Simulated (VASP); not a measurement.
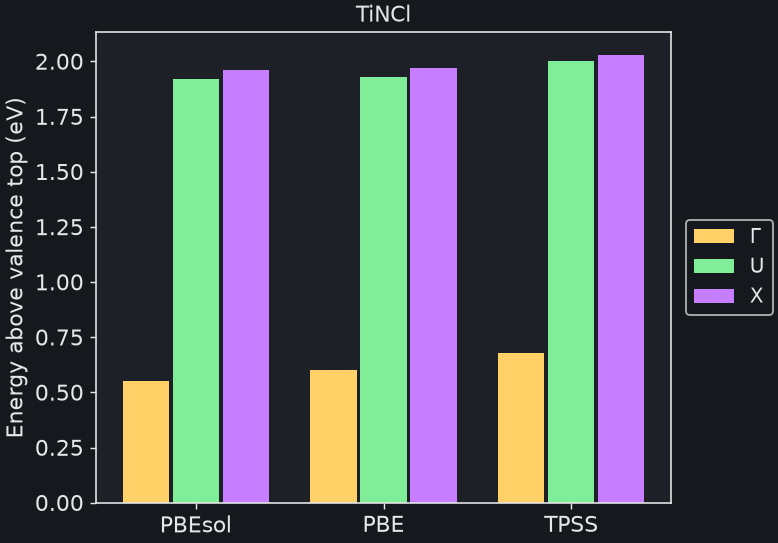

Lowest conduction level at each named k point, counted from the valence-band top at Γ, by several methods on one cell of TiNCl, space group Pmmn, 6 atoms in the cell; a = 3.26 Å, b = 3.94 Å, c = 7.80 Å, α = 90.00°, β = 90.00°, γ = 90.00°. All runs are without spin-orbit coupling and carry no moments. In reduced coordinates of the cell that was run, U is (0.5, 0, 0.5) and X is (0.5, 0, 0).

```
method  program  Γ (eV)  U (eV)  X (eV)
PBEsol     VASP    0.55    1.92    1.96
   PBE     VASP    0.60    1.93    1.97
  TPSS     VASP    0.68    2.00    2.03
```

### What does SCAN give? It was run as: SCAN, VASP PAW PBE potentials, release 64 (Ti_sv, Cl, N), 8×7×4 k mesh, 520 eV cutoff, Fermi-Dirac smearing of 0.05 eV (VASP 6.6.1).

A meta-GGA of this kind opens the gap over the LDA and GGA values shown, the highest of which is 0.60 eV (PBE) at Γ. SCAN gives 0.92 eV at Γ, 2.24 eV at U and 2.28 eV at X, which is +0.32 eV from PBE at Γ.

### Does SCAN shift these levels rigidly from PBE?

The shifts are +0.32 eV at Γ, +0.31 eV at U and +0.31 eV at X, and at points that aren't plotted +0.32 eV (Z): over the named points that both runs hold, a spread of 0.01 eV on a mean of 0.32 eV, so one shift describes them well.

### How do the methods rank at Γ?

From low to high: PBEsol 0.55, PBE 0.60, TPSS 0.68, SCAN 0.92 eV.

Settings. PBEsol: VASP PAW PBE potentials, release 64 (Ti_sv, Cl, N), 8×7×4 k mesh, 520 eV cutoff, Fermi-Dirac smearing of 0.05 eV (VASP). PBE: VASP PAW PBE potentials, release 64 (Ti_sv, Cl, N), 8×7×4 k mesh, 520 eV cutoff, Gaussian smearing of 0.012 eV (VASP 6.6.1). TPSS: VASP PAW PBE potentials, release 64 (Ti_sv, Cl, N), 8×7×4 k mesh, 520 eV cutoff, Fermi-Dirac smearing of 0.05 eV (VASP 6.6.1).

These are four of the 7 methods that were run on this cell. LDA, GGA and most meta-GGA functionals understate gaps. PBEsol, TPSS and SCAN: the PAW data sets were made with another functional. In reduced coordinates of the cell that was run, Z is (0, 0, 0.5).

Wall times with 6 atoms in the input: PBEsol single point, 42 s on 2 MPI ranks; PBE single point, 4.1 min on one MPI rank; TPSS band structure, 9.7 min on one MPI rank; SCAN band structure, 12 min on one MPI rank. They ran on Intel Xeon 6975P-C (Granite Rapids). Launch command of the longest: `mpirun -np 1 vasp_std > vasp.out`. This isn't a like-for-like benchmark. The hosts were shared with other jobs, which can slow a run.
